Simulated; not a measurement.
GdRu₂: single-point calculation (part 1 of 2)

- system: GdRu₂ (R-3m, 6 atoms in the cell)
- method: DFT PBEsol, scalar-relativistic, plane waves, PAW, spin-polarised

The structure derives from a Materials Project entry. Figures and captions count atoms from 1; the log counts them from 0 in places.

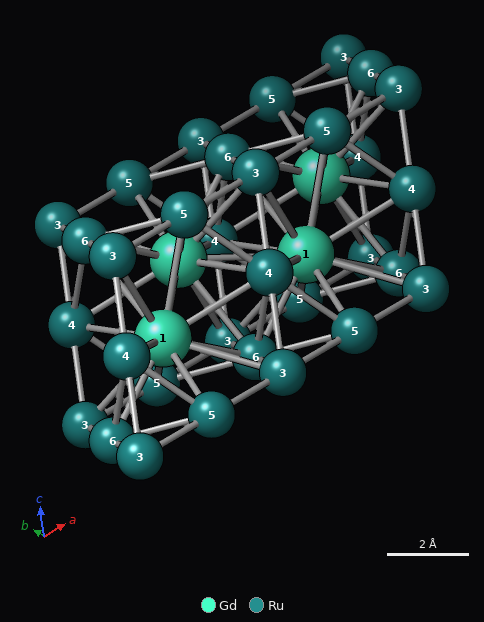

Figure 1. The structure (ball-and-stick view of the cell of the calculation, repeated 2 × 1 × 1, seen slightly off an axis; atoms are numbered from 1 in the order of the input). An atom can appear more than once, as a periodic image.

Results in brief

```json
{"quantity": "outcome", "value": "converged"}
{"quantity": "space group (tolerance 0.01 Å)", "value": "R-3m (166)"}
{"quantity": "electrons treated", "value": "100"}
{"quantity": "free energy", "value": "−41723.1685 eV"}
{"quantity": "Fermi energy", "value": "18.734 eV"}
{"quantity": "gap on the k-point mesh", "value": "none (metallic)"}
{"quantity": "net moment of the cell", "value": "13.32 μB"}
{"quantity": "integrated absolute moment", "value": "15.18 μB"}
{"quantity": "pressure", "value": "−6.59 GPa"}
{"quantity": "largest force (length of the vector)", "value": "0.009 eV/Å"}
{"quantity": "hardware", "value": "8 threads of AMD EPYC (Zen 3), 24 GiB of memory available, shared host"}
{"quantity": "wall time", "value": "12 s (CPU time 87 s)"}
{"quantity": "peak memory", "value": "0.93 GiB"}
```

Remarks

The electronic state found may not be the lowest one. The cell is under a tension of 6.6 GPa at this level, so it is not at its volume of zero pressure.

Input file
```yaml
crystal:
  lattice:
    - [2.6786869, 1.5465406, 4.36319458]
    - [-2.6786869, 1.5465406, 4.36319458]
    - [0.0, -3.0930812, 4.36319458]
  atoms:
    - { symbol: Gd, position: [0.37505074, 0.37505074, 0.37505074], spin: 6.93 }
    - { symbol: Gd, position: [0.62500757, 0.62500757, 0.62500757], spin: 7.02 }
    - { symbol: Ru, position: [0.99999588, 0.99999588, 0.99999588] }
    - { symbol: Ru, position: [4.895e-05, 4.895e-05, 0.50000414] }
    - { symbol: Ru, position: [0.50000414, 4.895e-05, 4.895e-05] }
    - { symbol: Ru, position: [4.895e-05, 0.50000414, 4.895e-05] }
basis:
  ecutwfc: 420
kpoints:
  mp_grid: { grid: [6, 6, 6] }
hamiltonian:
  xc: pbesol
scf:
  occupations: { method: gaussian, width: 0.1 }
  lower_state_search: "off"
output:
  forces: true
  stress: true
  eigenvalues: true
  populations: true
  hubbard: { sites: [{ species: Gd, l: f }] }
magnetization:
  spin_polarized: true
```

Launched with:
```bash
dft run input.yaml --threads 8 --pin off --max-ram 14336MiB --backend cpu --events-out ev --progress --plain --runs-dir out
```

Log
```
Gd: projections on atomic orbitals take those of the free atom [Kr 4d10] 4f7 5s2 5p6 5d1 6s2, of charge +0.00 (hamiltonian.pseudopotentials.projection_atoms); the dataset's partial waves leave at most 2.5e-4 of an orbital's norm unspanned inside its sphere
Engine: dft, x86_64-unknown-linux-gnu
Pseudopotentials: kind: paw
Pseudopotential: Gd, paw, valence charge 18, recommended cutoff 420 eV (normal), Gd.paw
Pseudopotential: Ru, paw, valence charge 16, recommended cutoff 420 eV (normal), Ru.paw
Functional definition: PBEsol
  exchange = pbesol_x
  correlation = pbesol_c
Crystal: 6 atoms, lattice volume = 108.452 Å³
Basis set: ecut = 420 eV, 2097 PW (Γ), exchange–correlation on 72×72×72 points (8 copies of the dense FFT grid, shifted against one another)
Bands: 69, of which v1, the nominal top of the filled ones, is band 50 counted from 1 (49 counted from 0)
Symmetry: 6 space group operations
Space group: R3m (ITA 160), of the structure as read, at distance tolerance 4.8e-5 Å
Magnetic group: BNS 160.65 (UNI 1295), of the structure as read, at distance tolerance 4.8e-5 Å
k-points: 32 of 216 (time reversal used)
Non-local potential: Gd, projectors of the file, l = 0: 3, l = 1: 2, l = 2: 2, l = 3: 3
Non-local potential: Ru, projectors of the file, l = 0: 3, l = 1: 2, l = 2: 2, l = 3: 1
PAW form: soft (Blöchl's): semilocal exchange-correlation on the pseudo side does not see the compensation charge
PAW frozen core: Gd, regenerated for the run's functional, and the local potential with it (the file was generated under x = pbe(κ = 0.804, μ = 0.2195149727645171), c = pbe(β = 0.06672455060314922))
PAW frozen core: Ru, regenerated for the run's functional, and the local potential with it (the file was generated under x = pbe(κ = 0.804, μ = 0.2195149727645171), c = pbe(β = 0.06672455060314922))
PAW one-centre angular grid: Gd, 590 points (default); XC on 64 Gauss nodes
PAW one-centre angular grid: Ru, 590 points (default); XC on 64 Gauss nodes
Initial density: superposition of atomic densities (chi_scale 0.1, normalization cell, long waves kept (reshape's long-wave potential 0.00 eV rms))
Starting moments: Σ|m| = 13.95 μB on 2 of 6 sites
Initial wavefunctions: pseudopotential atomic-orbital guess
Functional: x = pbesol(κ = 0.804, μ = 0.12345679012345678), c = pbesol(β = 0.046)
SCF iter   1: F=—  HF=-41743.494495 eV  |F-HF|=—  |Δ(HF+E_count)|=         —  Δρ=4.25e-1 (↑2.45e-1 ↓4.25e-1)  dr2=7.76e2  dr2_m=1.49e1  M=6.607 μB ∫|m|=6.612 μB  β_m=0.03  ethr=3.10e-3  ⟨swp⟩=5.8  Hψ=13814  notcnv=0  defer=1
Mixer restart at iter 1: flushing history
preconditioner: auto → Kerker (q_TF=auto, 2.692 Å⁻¹)  [metal: Δε(μ)=0.001 eV  Ē_g=8.224 eV  σ=0.100 eV  W_gap=0.01  n_scr=26 (ndim 8)  ℏωp=28.5 eV  f_vac=0.000  D(μ)=31.25/eV (n_scr^D=700)]
spin=Collinear: Kerker preconditioning applied to the charge; magnetization (m = ρ↑ − ρ↓) channel mixes plain (no charge-response kernel on spin).
SCF iter   2: F=—  HF=-41730.755029 eV  |F-HF|=—  |Δ(HF+E_count)|=    1.27e1  Δρ=2.04e-1 (↑2.04e-1 ↓1.71e-1)  dr2=1.31e2  dr2_m=2.16e1  M=12.783 μB ∫|m|=13.661 μB  β_m=0.78  ethr=3.10e-3  ⟨swp⟩=2.9  Hψ=7843  notcnv=0  defer=485
Mixer restart at iter 2: flushing history
SCF iter   3: F=—  HF=-41721.233276 eV  |F-HF|=—  |Δ(HF+E_count)|=    9.52e0  Δρ=1.46e-1 (↑6.14e-2 ↓1.46e-1)  dr2=1.60e1  dr2_m=8.42e0  M=13.518 μB ∫|m|=14.998 μB  β_m=0.31  ethr=3.10e-3  ⟨swp⟩=3.7  Hψ=9840  notcnv=0  defer=337
Mixer restart at iter 3: flushing history
SCF iter   4: F=—  HF=-41718.985783 eV  |F-HF|=—  |Δ(HF+E_count)|=    2.25e0  Δρ=1.12e-1 (↑5.59e-2 ↓1.12e-1)  dr2=1.02e1  dr2_m=5.52e0  M=13.606 μB ∫|m|=15.119 μB  β_m=0.60  ethr=3.10e-3  ⟨swp⟩=3.0  Hψ=7192  notcnv=0  defer=294
Mixer restart at iter 4: flushing history
SCF iter   5: F=—  HF=-41717.214579 eV  |F-HF|=—  |Δ(HF+E_count)|=    1.77e0  Δρ=5.98e-2 (↑3.16e-2 ↓5.98e-2)  dr2=4.68e0  dr2_m=1.31e0  M=13.488 μB ∫|m|=15.089 μB  β_m=1.00  ethr=3.10e-3  ⟨swp⟩=2.7  Hψ=7259  notcnv=0  defer=300
SCF iter   6: F=—  HF=-41718.334172 eV  |F-HF|=—  |Δ(HF+E_count)|=    1.12e0  Δρ=1.76e-2 (↑9.40e-3 ↓1.76e-2)  dr2=5.77e-1  dr2_m=3.65e-2  M=13.430 μB ∫|m|=15.080 μB  β_m=0.30  ethr=3.10e-3  ⟨swp⟩=2.5  Hψ=7734  notcnv=0  defer=326
Mixer restart at iter 6: flushing history
spin-set hold released at iteration 6 (site moments contracting): the magnetisation degrees of freedom join the quasi-Newton model from the next iteration; the mixer history was flushed
SCF iter   7: F=—  HF=-41720.835178 eV  |F-HF|=—  |Δ(HF+E_count)|=    2.50e0  Δρ=1.07e-2 (↑6.21e-3 ↓1.07e-2)  dr2=2.01e-1  dr2_m=1.54e-2  M=13.405 μB ∫|m|=15.068 μB  β_m=0.65  ethr=5.77e-4  ⟨swp⟩=2.0  Hψ=6771  notcnv=0  defer=333
SCF iter   8: F=—  HF=-41723.334072 eV  |F-HF|=—  |Δ(HF+E_count)|=    2.50e0  Δρ=9.62e-3 (↑9.62e-3 ↓9.54e-3)  dr2=5.32e-1  dr2_m=2.41e-3  M=13.375 μB ∫|m|=15.202 μB  β_m=0.50  ethr=2.01e-4  ⟨swp⟩=3.3  Hψ=10084  notcnv=0  defer=328
SCF iter   9: F=—  HF=-41723.175730 eV  |F-HF|=—  |Δ(HF+E_count)|=   1.58e-1  Δρ=2.59e-3 (↑2.02e-3 ↓2.59e-3)  dr2=2.76e-2  dr2_m=6.74e-4  M=13.363 μB ∫|m|=15.162 μB  β_m=0.75  ethr=2.01e-4  ⟨swp⟩=2.8  Hψ=8870  notcnv=0  defer=324
SCF iter  10: F=—  HF=-41723.168318 eV  |F-HF|=—  |Δ(HF+E_count)|=   7.41e-3  Δρ=1.00e-3 (↑1.00e-3 ↓9.18e-4)  dr2=5.11e-3  dr2_m=1.83e-4  M=13.344 μB ∫|m|=15.163 μB  β_m=0.84  ethr=2.76e-5  ⟨swp⟩=1.7  Hψ=6007  notcnv=0  defer=321
SCF iter  11: F=—  HF=-41723.169880 eV  |F-HF|=—  |Δ(HF+E_count)|=   1.56e-3  Δρ=1.75e-3 (↑1.75e-3 ↓1.59e-3)  dr2=2.36e-2  dr2_m=7.41e-5  M=13.335 μB ∫|m|=15.167 μB  β_m=0.63  ethr=5.11e-6  ⟨swp⟩=2.0  Hψ=7325  notcnv=0  defer=321  recentre
SCF iter  12: F=—  HF=-41723.168380 eV  |F-HF|=—  |Δ(HF+E_count)|=   1.50e-3  Δρ=4.53e-4 (↑2.94e-4 ↓4.53e-4)  dr2=3.93e-4  dr2_m=4.38e-5  M=13.333 μB ∫|m|=15.167 μB  β_m=0.82  ethr=5.11e-6  ⟨swp⟩=2.0  Hψ=5548  notcnv=0  defer=321
SCF iter  13: F=—  HF=-41723.168518 eV  |F-HF|=—  |Δ(HF+E_count)|=   1.37e-4  Δρ=1.11e-4 (↑9.46e-5 ↓1.11e-4)  dr2=3.81e-5  dr2_m=1.73e-6  M=13.327 μB ∫|m|=15.172 μB  β_m=0.71  ethr=3.93e-7  ⟨swp⟩=2.0  Hψ=6767  notcnv=0  defer=321
SCF iter  14: F=—  HF=-41723.168512 eV  |F-HF|=—  |Δ(HF+E_count)|=   5.47e-6  Δρ=5.63e-5 (↑5.62e-5 ↓5.63e-5)  dr2=7.84e-6  dr2_m=1.26e-6  M=13.327 μB ∫|m|=15.173 μB  β_m=0.67  ethr=3.81e-8  ⟨swp⟩=2.0  Hψ=7338  notcnv=0  defer=323
SCF iter  15: F=—  HF=-41723.168512 eV  |F-HF|=—  |Δ(HF+E_count)|=   1.62e-7  Δρ=3.30e-5 (↑2.53e-5 ↓3.30e-5)  dr2=9.36e-7  dr2_m=6.28e-7  M=13.326 μB ∫|m|=15.175 μB  β_m=0.83  ethr=7.84e-9  ⟨swp⟩=2.1  Hψ=6373  notcnv=0  defer=323
SCF iter  16: F=—  HF=-41723.168513 eV  |F-HF|=—  |Δ(HF+E_count)|=   9.28e-7  Δρ=1.46e-5 (↑7.29e-6 ↓1.46e-5)  dr2=1.30e-7  dr2_m=1.12e-7  M=13.325 μB ∫|m|=15.177 μB  β_m=0.92  ethr=9.36e-10  ⟨swp⟩=2.0  Hψ=6635  notcnv=0  defer=323
SCF iter  17: F=—  HF=-41723.168513 eV  |F-HF|=—  |Δ(HF+E_count)|=   9.85e-8  Δρ=8.86e-6 (↑8.86e-6 ↓2.72e-6)  dr2=1.20e-7  dr2_m=2.45e-8  M=13.325 μB ∫|m|=15.178 μB  β_m=0.89  ethr=1.00e-10  ⟨swp⟩=11.6  Hψ=19269  notcnv=0
iter 18 met the thresholds in force, and the SCF goes on: an eigenvalue changes by 0.52 meV, over its tolerance of 0.50 meV (output.eigenvalues, Limitations)
SCF iter  18: F=-41723.168513 eV  HF=-41723.168513 eV  |F-HF|=2.78e-8  |Δ(HF+E_count)|=   4.67e-9  Δρ=5.21e-6 (↑1.73e-6 ↓5.21e-6)  dr2=3.38e-8  dr2_m=9.19e-9  M=13.325 μB ∫|m|=15.178 μB  β_m=0.94  ethr=1.00e-10  ⟨swp⟩=2.8  Hψ=12797  notcnv=0
SCF iter  19: F=-41723.168513 eV  HF=-41723.168513 eV  |F-HF|=6.61e-9  |Δ(HF+E_count)|=   2.92e-9  Δρ=1.55e-6 (↑1.14e-6 ↓1.55e-6)  dr2=7.79e-9  dr2_m=8.40e-10  M=13.325 μB ∫|m|=15.178 μB  ethr=3.38e-11  ⟨swp⟩=2.1  Hψ=12437  notcnv=0
SCF 1 converged in 19 iterations: F = -41723.168513 eV  dr2 = 7.79e-9
  greatest PAW one-centre occupation: 0.999 electrons in one spin orbital (limit 2), on the Ru atom at site 5 (counted from 0), in its partial waves of l = 0
```

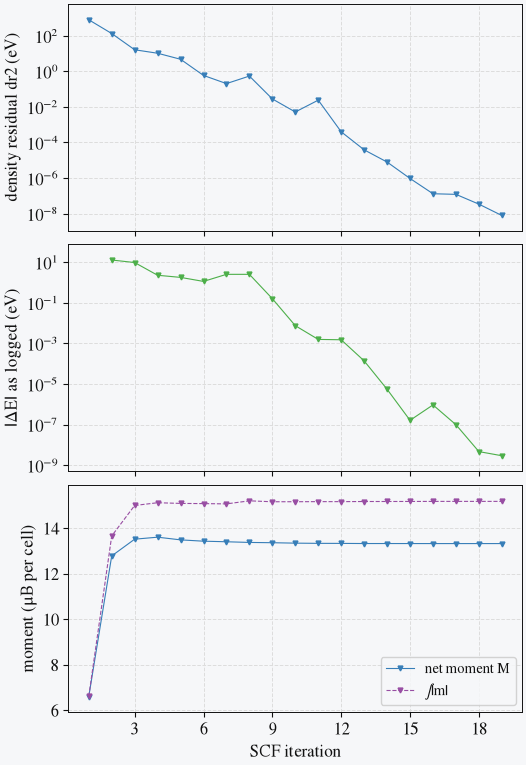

Figure 2. Convergence of the self-consistent field: density residual dr2, size of the energy change and magnetic moment against the SCF iteration. The residual falls unevenly and jumps up by a factor of two or more 2 times on the way down. The net moment goes from 6.6 to 13.3 μB per cell.

```
SCF converged after 19 iterations
an eigenvalue changed by more than its tolerance at an iteration that met the thresholds in force, so the SCF went on 1 time: the last check found none over its tolerance
Magnetization: 13.3247 μB (56.6624 up, 43.3376 down)
Absolute magnetization: 15.1781 μB (∫|ρ↑−ρ↓|, with the PAW one-centre terms)
Spin contamination: 0.7169 ħ² per cell (⟨S²⟩ above its minimum at these occupations)
Per-site moments (μB) at R_I (Å): [(6.998529963847126, 1.2932426859645574), (6.998571046467902, 1.2933447274311007), (-0.2251281972782318, 1.1029578667206192), (-0.2229205832638207, 1.1029578667206192), (-0.222920583263822, 1.1029578667206192), (-0.22292058326382178, 1.1029578667206192)]
Free energy (F): -41723.168513 eV
Harris-Foulkes:  -41723.168513 eV  (|F-HF|=6.61e-9)
Internal energy: -41723.141104 eV  (E = F + TS)
E sigma→0 (E₀):  -41723.154809 eV
Entropy (-TS):   -0.027409 eV (-4.568 meV/atom)
Fermi energy:    18.733616 eV
```
